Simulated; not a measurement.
**CaFeO2: from the listed structure to its properties**

This session takes CaFeO2 and sets out to relax cell and atoms and compute bands, density of states and charges.

Method: DFT PBE, scalar-relativistic, plane waves, PAW.

### 1 The system as given

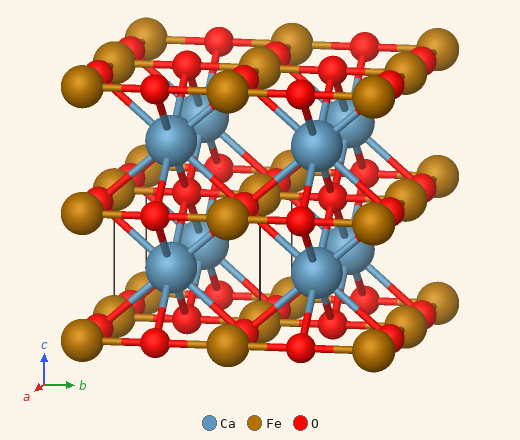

The starting structure, seen slightly off an axis (calcium blue, iron orange, oxygen red). 2×2×2 cells are drawn. Atoms on the faces are drawn again on the opposite ones.

Coordinates:

```
Ca Fe O
1.0
     3.89079    0.00000    0.00000
     0.00000    3.89079    0.00000
     0.00000    0.00000    3.35433
Ca Fe O
1 1 2
Direct
  0.50000 0.50000 0.50000
  0.00000 0.00000 0.00000
  0.50000 0.00000 0.00000
  0.00000 0.50000 0.00000
```

Source of the structure: the Crystallography Open Database.

### 2 Quick check of gap, pressure and forces

input.yaml reads:

```yaml
crystal:
  lattice:
    - [3.89079, 0.0, 0.0]
    - [0.0, 3.89079, 0.0]
    - [0.0, 0.0, 3.35433]
  atoms:
    - { symbol: Ca, position: [0.5, 0.5, 0.5] }
    - { symbol: Fe, position: [0.0, 0.0, 0.0], spin: 4.0 }
    - { symbol: O, position: [0.5, 0.0, 0.0] }
    - { symbol: O, position: [0.0, 0.5, 0.0] }
basis:
  ecutwfc: 420
kpoints:
  mp_grid: { grid: [6, 6, 6] }
hamiltonian:
  xc: pbe
scf:
  occupations: { method: gaussian, width: 0.1 }
  lower_state_search: "off"
output:
  forces: true
  stress: true
  eigenvalues: true
  populations: true
magnetization:
  spin_polarized: true
```

Command:

```bash
$ dft run input.yaml --threads 1 --pin off --max-ram 2560MiB --backend cpu --events-out ev --progress --plain --runs-dir out
```

Output (excerpt; [...] marks lines left out):

```text
[...]
SCF converged after 15 iterations
Magnetization: 3.0281 μB (20.5140 up, 17.4860 down)
Absolute magnetization: 3.2958 μB (∫|ρ↑−ρ↓|, with the PAW one-centre terms)
Spin contamination: 0.0760 ħ² per cell (⟨S²⟩ above its minimum at these occupations)
Per-site moments (μB) at R_I (Å): [(-0.01807717542634579, 1.059526476780964), (2.616325000964519, 0.8024754375), (0.12261454714769698, 0.8024754375), (0.12261454714769728, 0.8024754375)]
Free energy (F): -7435.149349 eV
[...]
E sigma→0 (E₀):  -7435.142753 eV
Entropy (-TS):   -0.013191 eV (-3.298 meV/atom)
Fermi energy:    10.971816 eV
[...]
--- Forces (eV/Å), atoms counted from 1 ---
  atom   1  Ca     0.00000000    -0.00000000     0.00000000
  atom   2  Fe    -0.00000000     0.00000000     0.00000000
  atom   3  O      0.00000000    -0.00000000     0.00000000
  atom   4  O      0.00000000     0.00000000     0.00000000
[...]
--- Stress (GPa, compression-positive) ---
       -6.500644       0.000000       0.000000
        0.000000      -6.500644       0.000000
        0.000000       0.000000      -6.498314
  P = ⅓ Tr σ = -6.4999 GPa (-64.999 kbar)
--- Band table (eV; the first three rows and the last of 80) ---
[... band rows left out ...]
[...]
--- Löwdin populations: 4 sites ---
  site symbol       q [e]    m [muB]
     0     Ca      8.3556    -0.0122
     1     Fe     15.1764     2.7586
     2      O      7.0109     0.1766
     3      O      7.0109     0.1766
  spilling = 0.011745 (of n_electrons = 38.000000)
```

Wall time 9.9 s (1 thread of Arm Neoverse V1, shared host); peak memory 0.37 GiB.

By site:

| atom | moment in the atom's sphere (μB) | Löwdin electrons |
| --- | --- | --- |
| Ca1 | -0.02 | 8.36 |
| Fe2 | 2.62 | 15.18 |
| O3 | 0.12 | 7.01 |
| O4 | 0.12 | 7.01 |

The Löwdin counts miss 0.45 of the 38 electrons, which the atomic orbitals do not span, so they are no charges.

The probe gives pressure -6.5 GPa, largest force 0.00 eV/Å, gap on this mesh none (metal). By this gap the next run takes a mesh of 12×12×12.

(Continued in part 2 of 3.)
